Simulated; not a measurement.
The structure in question:

```
Al
1.0
     3.79039    0.00000    0.00000
     0.00000    3.98259    0.00000
     0.00000    0.00000    4.25080
Al
4
Direct
  0.00000 0.00000 0.00000
  0.00000 0.50000 0.50000
  0.50000 0.00000 0.50000
  0.50000 0.50000 0.00000
```

Question: Interpret the file: composition, symmetry and coordination.

Answer: The element is aluminium. The lattice is face-centred orthorhombic and the space group Fmmm (No. 69). The cell holds four atoms. The numbers of neighbours within bonding distance are Al 12.

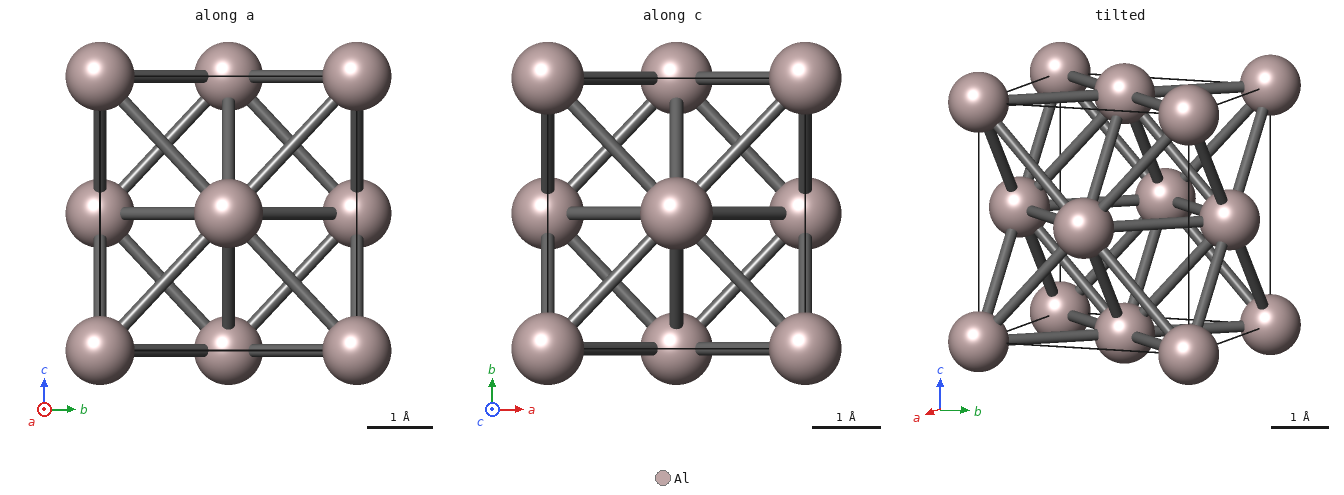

View along the a axis, along the c axis and slightly off an axis, drawn as a ball-and-stick model. The outline marks the conventional unit cell.

The model was built from a structure as deposited in the Crystallography Open Database. The cell was then strained or its atoms displaced on purpose. The program was used for an electronic-structure calculation on it.

Timing: the PBEsol single point behind this needed 6.2 s of wall time on one thread (processor not recorded). Launch command: `dft run input.yaml --threads 1 --pin off --max-ram 1331MiB --backend cpu --events-out ev --progress --plain --runs-dir out`. The program was a development build.
